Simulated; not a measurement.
# Hf2Cu (I4/mmm): a series of runs

One crystal, Hf2Cu, is run at these levels: LDA, PBEsol, r2SCAN; tasks: band structure.

All numbers are computed with an electronic-structure code; they aren't measurements. Logs are shortened: lines on timing, memory, paths and dates and some standing lists are left out, and cuts for length are marked.

**1. The structure**

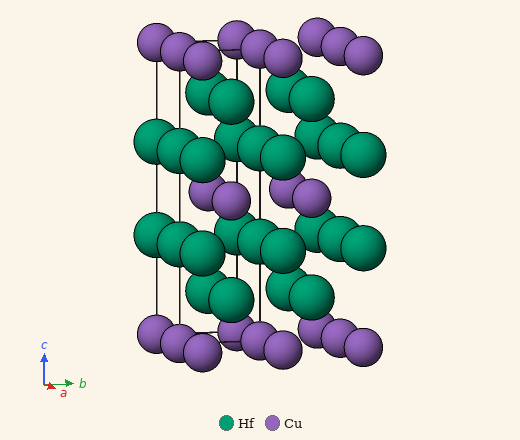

The structure, seen slightly off an axis (hafnium teal, copper purple).

**2. Band structure, LDA**

input.yaml reads:

```yaml
crystal:
  lattice:
    - [-1.58475, 1.58475, 5.56665]
    - [1.58475, -1.58475, 5.56665]
    - [1.58475, 1.58475, -5.56665]
  atoms:
    - { symbol: Hf, position: [0.66, 0.66, 0.0] }
    - { symbol: Hf, position: [0.34, 0.34, 0.0] }
    - { symbol: Cu, position: [0.0, 0.0, 0.0] }
hamiltonian:
  xc: lda
  pseudopotentials: { kind: paw }
kpoints:
  mp_grid: { grid: [7, 7, 7] }
  band_path:
    path:
      - [[0.0, 0.0, 0.0], [0.0, 0.0, 0.5], [-0.0405231963, 0.0405231963, 0.5], [-0.2702615981, 0.2702615981, 0.2702615981], [0.0, 0.0, 0.0], [0.5, 0.5, -0.5], [0.2702615981, 0.7297384019, -0.2702615981], [0.0, 0.5, 0.0], [0.25, 0.25, 0.25], [0.5, 0.5, -0.0405231963], [0.5, 0.5, -0.5]]
      - [[0.0, 0.0, 0.5], [0.25, 0.25, 0.25]]
    npoints: 14
scf:
  occupations: { method: fermi_dirac, width: 0.05 }
  n_extra_bands: 7
output:
  forces: true
  stress: true
  eigenvalues: true
  fatbands: true
```

Potentials or basis: built-in PAW.

On the command line:

```bash
$ dft run input.yaml --threads 2 --pin off --max-ram 5632MiB --backend cpu --events-out ev --progress --plain --runs-dir out
```

Output:

```text
Warning: RAYON_NUM_THREADS=2 ignored (pool sized by the plan → 2); use --threads N
basis.fft_grid_basis auto: the FFT boxes are laid along the combinations [[1, 0, 1], [0, 1, 1], [0, 0, 1]] of the cell's own vectors, 3.170, 3.170 and 6.001 Å long. The dense box has 24×24×45 points. Along the cell's own vectors, as sized, it would have 45×45×45, 3.52 times as many. Of the 16 symmetry operations that the crystal satisfies within crystal.symmetry.tolerance (time reversal apart; of a slab, those that keep its plane) the dense box along the cell's own vectors carries 16, and the one as laid loses 12 of those. basis.fft_grid_basis: typed keeps the cell's own vectors: state it where this run's energies or levels are differenced outside the engine with another run's, or held beside a run that keeps those vectors.
scf.n_extra_bands = 7 over 36 filled bands (N_el = 71.0): the run solves 43 bands
Engine: dft, aarch64-unknown-linux-gnu
Pseudopotentials: kind: paw
Pseudopotential: Hf, paw, valence charge 26, recommended cutoff 420 eV (normal), Hf.paw
Pseudopotential: Cu, paw, valence charge 19, recommended cutoff 420 eV (normal), Cu.paw
Functional definition: SPW92
  exchange = slater_x
  correlation = pw_c
Crystal: 3 atoms, lattice volume = 55.921 Å³
Basis set: ecut = 420 eV, 1087 PW (Γ), FFT grids on a1+a3, a2+a3, a3
Bands: 43, of which v1, the nominal top of the filled ones, is band 36 counted from 1 (35 counted from 0)
Symmetry: 16 space group operations
Space group: I4/mmm (ITA 139), of the structure as read, at distance tolerance 3.8e-5 Å
k-points: 40 of 343
Non-local potential: Hf, projectors of the file, l = 0: 3, l = 1: 2, l = 2: 2, l = 3: 3
Non-local potential: Cu, projectors of the file, l = 0: 3, l = 1: 2, l = 2: 3, l = 3: 1
PAW form: soft (Blöchl's): semilocal exchange-correlation on the pseudo side does not see the compensation charge
PAW frozen core: Hf, regenerated for the run's functional, and the local potential with it (the file was generated under x = pbe(κ = 0.804, μ = 0.2195149727645171), c = pbe(β = 0.06672455060314922))
PAW frozen core: Cu, regenerated for the run's functional, and the local potential with it (the file was generated under x = pbe(κ = 0.804, μ = 0.2195149727645171), c = pbe(β = 0.06672455060314922))
PAW one-centre angular grid: Hf, 590 points (default); XC on 64 Gauss nodes
PAW one-centre angular grid: Cu, 590 points (default); XC on 64 Gauss nodes
Initial density: superposition of atomic densities (neutral atoms: chi_scale 0, normalization atom), corrected by the library's trained network
Initial wavefunctions: pseudopotential atomic-orbital guess
Functional: x = slater, c = lda
SCF iter   1: F=—  HF=-37509.800550 eV  |F-HF|=—  |Δ(HF+E_count)|=         —  Δρ=1.70e-2  dr2=1.31e-1  ethr=1.77e-3  ⟨swp⟩=5.7  Hψ=5458  notcnv=0  defer=6
preconditioner: auto → Kerker (q_TF=auto, 2.839 Å⁻¹)  [metal: Δε(μ)=0.032 eV  Ē_g=15.786 eV  σ=0.050 eV  W_gap=0.16  n_scr=24 (ndim 8)  ℏωp=38.1 eV  f_vac=0.000  D(μ)=1.62/eV (n_scr^D=12)]
SCF iter   2: F=—  HF=-37509.786325 eV  |F-HF|=—  |Δ(HF+E_count)|=   1.42e-2  Δρ=3.76e-3  dr2=1.46e-2  ethr=1.84e-4  ⟨swp⟩=2.0  Hψ=2597  notcnv=0  defer=49
SCF iter   3: F=—  HF=-37509.784704 eV  |F-HF|=—  |Δ(HF+E_count)|=   1.62e-3  Δρ=2.91e-3  dr2=9.15e-3  ethr=2.06e-5  ⟨swp⟩=1.1  Hψ=1668  notcnv=0  defer=49
SCF iter   4: F=—  HF=-37509.783571 eV  |F-HF|=—  |Δ(HF+E_count)|=   1.13e-3  Δρ=6.31e-4  dr2=4.77e-4  ethr=1.29e-5  ⟨swp⟩=2.4  Hψ=2307  notcnv=0  defer=49
SCF iter   5: F=—  HF=-37509.783379 eV  |F-HF|=—  |Δ(HF+E_count)|=   1.92e-4  Δρ=4.24e-4  dr2=1.76e-4  ethr=6.72e-7  ⟨swp⟩=2.6  Hψ=3253  notcnv=0  defer=49
SCF iter   6: F=—  HF=-37509.783327 eV  |F-HF|=—  |Δ(HF+E_count)|=   5.18e-5  Δρ=1.31e-4  dr2=1.85e-5  ethr=2.48e-7  ⟨swp⟩=2.4  Hψ=2382  notcnv=0  defer=49
SCF iter   7: F=—  HF=-37509.783331 eV  |F-HF|=—  |Δ(HF+E_count)|=   3.26e-6  Δρ=3.38e-5  dr2=1.38e-6  ethr=2.61e-8  ⟨swp⟩=2.2  Hψ=2886  notcnv=0  defer=49
SCF iter   8: F=-37509.783330 eV  HF=-37509.783330 eV  |F-HF|=6.43e-8  |Δ(HF+E_count)|=   2.72e-7  Δρ=1.15e-5  dr2=9.14e-8  ethr=1.41e-10  ⟨swp⟩=10.0  Hψ=9908  notcnv=0
SCF 1 converged in 8 iterations: F = -37509.783330 eV  dr2 = 9.14e-8
NSCF: frozen V_eff on 156 k-points
SCF converged after 8 iterations
Free energy (F): -37509.783330 eV
Harris-Foulkes:  -37509.783330 eV  (|F-HF|=6.43e-8)
Internal energy: -37509.768892 eV  (E = F + TS)
E sigma→0 (E₀):  -37509.776111 eV
Entropy (-TS):   -0.014439 eV (-4.813 meV/atom)
Fermi energy:    19.129869 eV
--- Per-component energies (eV) ---
  E_band       = -286.559589
  E_kinetic    = 1150.149687
  E_local      = -14155.749226  (includes V_loc(G=0)·N_el)
  E_nonlocal   = -2075.408689
  E_hartree    = 6531.426096
  E_xc         = -684.696640
  E_vxc        = -649.234895  (∫ρ·V_xc dr)
  E_paw        = -14962.086162  (= ΣΔE_a)
  E_vpaw       = 2380.813030  (= ΣTr[D̂ρ^β])
  E_aug_tail   = 0.000200  (compensation charges beyond the density's cutoff)
  E_ewald      = -13318.768303
  E_core_change = 5.364145  (= ΣΔE_core)
  E_smearing   = -0.014439  (= −TS)
  E_closure    = 0.000000  (closes the sum)
  Σ components = -37509.783330   (vs F -37509.783330, Δ=0.00e0)
--- Forces (eV/Å), atoms counted from 1 ---
  atom   1  Hf     0.00000000    -0.00000000    -0.65755147
  atom   2  Hf    -0.00000000    -0.00000000     0.65755147
  atom   3  Cu     0.00000000     0.00000000    -0.00000000
  max |Σ_I F_I| component: 1.11e-16 eV/Å
--- Stress (GPa, compression-positive) ---
       -7.425278       0.000000      -0.000000
        0.000000      -7.425278       0.000000
       -0.000000       0.000000      -6.904050
  P = ⅓ Tr σ = -7.2515 GPa (-72.515 kbar)
--- Band table (eV; the first three rows and the last of 40) ---
  k-point 0: bands = ["-93.1328", "-50.9571", "-50.9571", "-50.8898", "-42.7206", "-42.6388", "-11.6823", "-11.2890", "-11.2890", "-11.0887", "-11.0234", "-11.0234", "7.2729", "7.2872", "7.2872", "7.2892", "7.3030", "7.3075", "7.3083", "7.3083", "7.3284", "7.3336", "7.3336", "7.3479", "7.3479", "7.3538", "11.2251", "15.2024", "15.2823", "15.3231", "15.9366", "15.9366", "16.0897", "17.2275", "18.0932", "19.8388", "21.3278", "21.3278", "22.1704", "22.3363", "22.5197", "22.5197", "23.1655"]
  k-point 1: bands = ["-93.1328", "-50.9577", "-50.9577", "-50.8897", "-42.7054", "-42.6386", "-11.6585", "-11.3843", "-11.3769", "-11.1277", "-11.0827", "-11.0359", "7.2822", "7.2834", "7.2899", "7.2913", "7.3033", "7.3057", "7.3067", "7.3109", "7.3312", "7.3327", "7.3329", "7.3389", "7.3420", "7.3510", "12.0588", "15.4033", "15.4403", "15.5939", "15.8153", "15.9589", "16.4232", "17.7540", "17.7690", "19.7941", "20.3741", "20.7944", "21.0134", "21.8962", "22.5992", "23.1258", "24.7195"]
  k-point 2: bands = ["-93.1327", "-50.9591", "-50.9591", "-50.8894", "-42.6712", "-42.6382", "-11.6560", "-11.5699", "-11.4505", "-11.2918", "-11.2140", "-11.0599", "7.2858", "7.2927", "7.2931", "7.2939", "7.3028", "7.3086", "7.3122", "7.3132", "7.3178", "7.3309", "7.3335", "7.3363", "7.3408", "7.3411", "13.9585", "15.5162", "15.5974", "15.6198", "15.7667", "15.8312", "17.4961", "17.5570", "18.3957", "19.2259", "19.7112", "20.0805", "21.2286", "21.3746", "22.6767", "23.4637", "25.5528"]
  k-point 39: bands = ["-93.1328", "-50.9578", "-50.9570", "-50.8897", "-42.7106", "-42.6411", "-11.6047", "-11.4231", "-11.2732", "-11.1235", "-11.0881", "-11.0245", "7.2740", "7.2839", "7.2893", "7.2959", "7.2991", "7.3020", "7.3110", "7.3151", "7.3273", "7.3285", "7.3343", "7.3441", "7.3512", "7.3530", "12.9303", "13.4368", "15.1816", "15.2571", "15.9243", "15.9518", "16.0207", "17.7153", "18.2072", "19.8995", "20.2792", "20.7315", "21.8100", "22.4879", "23.7255", "23.7265", "24.8224"]
```

Run time: 7.7 s. Hardware: 2 threads of Arm Neoverse V2, shared host; peak memory 0.43 GiB.

What came out:

```yaml
Free_energy: -37509.7833 eV
Pressure: -7.3 GPa
Largest_force: 0.658 eV/Å
Band_gap_on_the_k_mesh: none (metal or under the smearing width)
```

Forces in eV/Å, atoms in the order of the input:
```
Hf   0.000  0.000 -0.658
Hf   0.000  0.000  0.658
Cu   0.000  0.000  0.000
```

Levels at the corners of the path, in eV from the Fermi level:
```
point  band 31  band 32  band 33  band 34  band 35  band 36  band 37  band 38  band 39  band 40
    Γ    -3.19    -3.19    -3.04    -1.90    -1.04     0.71     2.20     2.20     3.04     3.21
    X    -2.74    -2.74    -2.24    -2.05    -0.97    -0.81     1.41     1.82     3.75     4.95
    Y    -2.81    -2.71    -2.14    -2.07    -1.19    -0.86     1.34     2.00     3.70     4.88
    S    -3.27    -3.26    -2.07    -2.04    -0.37    -0.03     0.56     1.31     1.41     1.75
    Γ    -3.19    -3.19    -3.04    -1.90    -1.04     0.71     2.20     2.20     3.04     3.21
    Z    -3.19    -3.19    -3.04    -1.55    -1.04     0.54     1.40     1.40     3.66     3.99
   S1    -3.27    -3.26    -2.07    -2.04    -0.37    -0.03     0.56     1.31     1.41     1.75
    N    -3.27    -3.24    -2.32    -1.70    -0.71     0.40     0.91     1.02     1.26     1.66
    P    -2.74    -2.66    -2.06    -1.87    -1.87     0.45     0.45     2.32     3.32     4.71
   Y1    -2.81    -2.71    -2.14    -2.07    -1.19    -0.86     1.34     2.00     3.70     4.88
    Z    -3.19    -3.19    -3.04    -1.55    -1.04     0.54     1.40     1.40     3.66     3.99
    X    -2.74    -2.74    -2.24    -2.05    -0.97    -0.81     1.41     1.82     3.75     4.95
    P    -2.74    -2.66    -2.06    -1.87    -1.87     0.45     0.45     2.32     3.32     4.71
```

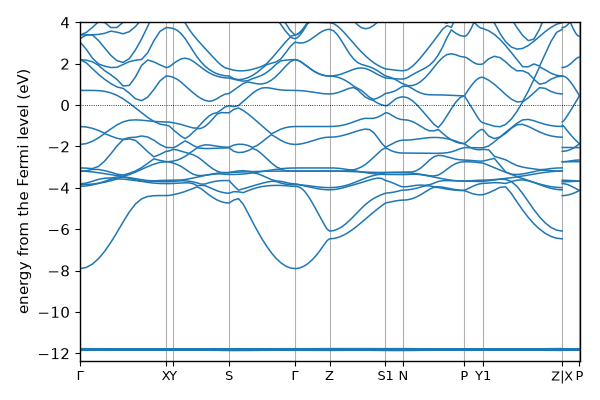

Bands along the path. Deeper bands lie below the picture.

Caveat: the k mesh is coarse (spacing up to 0.40 Å⁻¹), so the values aren't converged; spin-orbit coupling is left out, which moves the levels of the heavy elements; the PAW data sets come from PBE, with cores solved anew for the run's functional, which leaves a small shift of forces and pressure.

**3. Band structure, PBEsol**

Changes to input.yaml since step 2:

```diff
@@ -10,3 +10,3 @@
 hamiltonian:
-  xc: lda
+  xc: pbesol
   pseudopotentials: { kind: paw }
@@ -26,2 +26,2 @@
   eigenvalues: true
-  fatbands: true
+  fatbands: false
```

Potentials or basis: built-in PAW.

On the command line:

```bash
$ dft run input.yaml --threads 2 --pin off --max-ram 5632MiB --backend cpu --events-out ev --progress --plain --runs-dir out
```

Wall time 5.5 s (2 threads of Arm Neoverse V2, shared host); peak memory 0.44 GiB.

It converged, with:

```yaml
Free_energy: -37785.2418 eV
Pressure: -3.0 GPa
Largest_force: 0.704 eV/Å
Band_gap_on_the_k_mesh: none (metal or under the smearing width)
```

Forces on the atoms (eV/Å):
```
Hf   0.000  0.000 -0.704
Hf   0.000  0.000  0.704
Cu   0.000  0.000  0.000
```

Stress tensor (GPa, compression positive):
```
-3.21  0.00  0.00
 0.00 -3.21  0.00
 0.00  0.00 -2.50
```

Levels at the corners of the path, in eV from the Fermi level:
| point | band 32 | band 33 | band 34 | band 35 | band 36 | band 37 | band 38 | band 39 |
| --- | --- | --- | --- | --- | --- | --- | --- | --- |
| Γ | -3.14 | -2.99 | -1.88 | -1.04 | 0.76 | 2.26 | 2.26 | 3.10 |
| X | -2.69 | -2.22 | -2.01 | -0.99 | -0.80 | 1.35 | 1.86 | 3.78 |
| Y | -2.71 | -2.12 | -2.03 | -1.20 | -0.84 | 1.29 | 2.03 | 3.74 |
| S | -3.20 | -2.03 | -2.03 | -0.37 | -0.06 | 0.56 | 1.37 | 1.45 |
| Γ | -3.14 | -2.99 | -1.88 | -1.04 | 0.76 | 2.26 | 2.26 | 3.10 |
| Z | -3.13 | -2.98 | -1.52 | -1.00 | 0.59 | 1.46 | 1.46 | 3.69 |
| S1 | -3.20 | -2.03 | -2.03 | -0.37 | -0.06 | 0.56 | 1.37 | 1.45 |
| N | -3.19 | -2.27 | -1.69 | -0.70 | 0.32 | 0.96 | 1.05 | 1.32 |
| P | -2.65 | -2.01 | -1.86 | -1.86 | 0.43 | 0.43 | 2.34 | 3.40 |
| Y1 | -2.71 | -2.12 | -2.03 | -1.20 | -0.84 | 1.29 | 2.03 | 3.74 |
| Z | -3.13 | -2.98 | -1.52 | -1.00 | 0.59 | 1.46 | 1.46 | 3.69 |
| X | -2.69 | -2.22 | -2.01 | -0.99 | -0.80 | 1.35 | 1.86 | 3.78 |
| P | -2.65 | -2.01 | -1.86 | -1.86 | 0.43 | 0.43 | 2.34 | 3.40 |

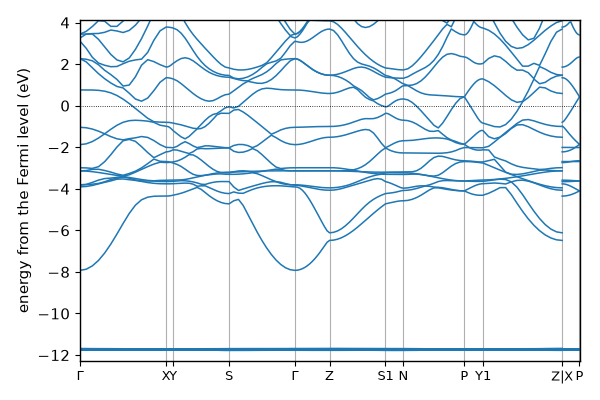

Bands along the path. Deeper bands lie below the picture.

Caveat: the k mesh is coarse (spacing up to 0.40 Å⁻¹), so the values aren't converged; spin-orbit coupling is left out, which moves the levels of the heavy elements; the PAW data sets come from PBE, with cores solved anew for the run's functional, which leaves a small shift of forces and pressure.

**4. Band structure, r2SCAN**

Changes to input.yaml since step 3:

```diff
@@ -10,3 +10,3 @@
 hamiltonian:
-  xc: pbesol
+  xc: r2scan
   pseudopotentials: { kind: paw }
```

On the command line:

```bash
$ dft run input.yaml --threads 2 --pin off --max-ram 5632MiB --backend cpu --events-out ev --progress --plain --runs-dir out
```

Run time: 12 s. Hardware: 2 threads of Arm Neoverse V2, shared host; peak memory 0.55 GiB.

Results (log left out):

| Property | Result |
| --- | --- |
| Free energy | -38097.7870 eV |
| Pressure | 0.1 GPa |
| Largest force | 0.786 eV/Å |
| Band gap on the k mesh | none (metal or under the smearing width) |

Forces in eV/Å, atoms in the order of the input:
```
Hf   0.000  0.000 -0.786
Hf   0.000  0.000  0.786
Cu   0.000  0.000  0.000
```

Stress tensor (GPa, compression positive):
```
-0.36  0.00  0.00
 0.00 -0.36  0.00
 0.00  0.00  0.95
```

Levels at the corners of the path, in eV from the Fermi level:
| point | band 34 | band 35 | band 36 | band 37 | band 38 | band 39 |
| --- | --- | --- | --- | --- | --- | --- |
| Γ | -1.90 | -1.16 | 0.92 | 2.48 | 2.48 | 3.39 |
| X | -2.08 | -1.05 | -0.86 | 1.25 | 2.08 | 4.03 |
| Y | -2.10 | -1.25 | -0.90 | 1.19 | 2.25 | 3.98 |
| S | -2.12 | -0.39 | -0.09 | 0.58 | 1.58 | 1.65 |
| Γ | -1.90 | -1.16 | 0.92 | 2.48 | 2.48 | 3.39 |
| Z | -1.55 | -1.00 | 0.76 | 1.66 | 1.66 | 3.91 |
| S1 | -2.12 | -0.39 | -0.09 | 0.58 | 1.58 | 1.65 |
| N | -1.78 | -0.69 | 0.14 | 1.15 | 1.18 | 1.54 |
| P | -1.92 | -1.92 | 0.36 | 0.36 | 2.55 | 3.76 |
| Y1 | -2.10 | -1.25 | -0.90 | 1.19 | 2.25 | 3.98 |
| Z | -1.55 | -1.00 | 0.76 | 1.66 | 1.66 | 3.91 |
| X | -2.08 | -1.05 | -0.86 | 1.25 | 2.08 | 4.03 |
| P | -1.92 | -1.92 | 0.36 | 0.36 | 2.55 | 3.76 |

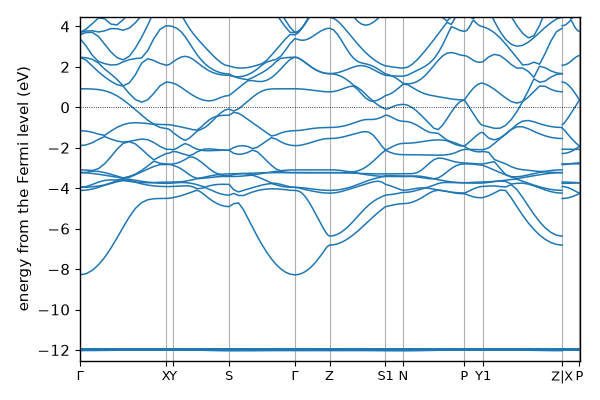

Bands along the path. Deeper bands lie below the picture.

Caveat: the k mesh is coarse (spacing up to 0.40 Å⁻¹), so the values aren't converged; spin-orbit coupling is left out, which moves the levels of the heavy elements; the PAW data sets come from PBE, with cores solved anew for the run's functional, which leaves a small shift of forces and pressure.

**5. Overview**

| level | cutoff (eV) | gap on the mesh (eV) | pressure (GPa) | largest force (eV/Å) |
| --- | --- | --- | --- | --- |
| LDA | 420 | none | -7.3 | 0.66 |
| PBEsol | 420 | none | -3.0 | 0.70 |
| r2SCAN | 500 | none | 0.1 | 0.79 |

Alike in all rows: task band structure; potentials or basis built-in PAW; no spin polarisation; cell as given; k mesh 7 × 7 × 7; smearing fermi-dirac 0.05 eV; the mesh is coarse, so values aren't converged.

Caveats: all runs use coarse meshes; spin-orbit coupling is left out, which moves the levels of the heavy elements; the PAW data sets come from PBE, with cores solved anew for the run's functional, which leaves a small shift of forces and pressure.

Total energies depend on the potentials used, so only differences within one code and one set of settings carry meaning.
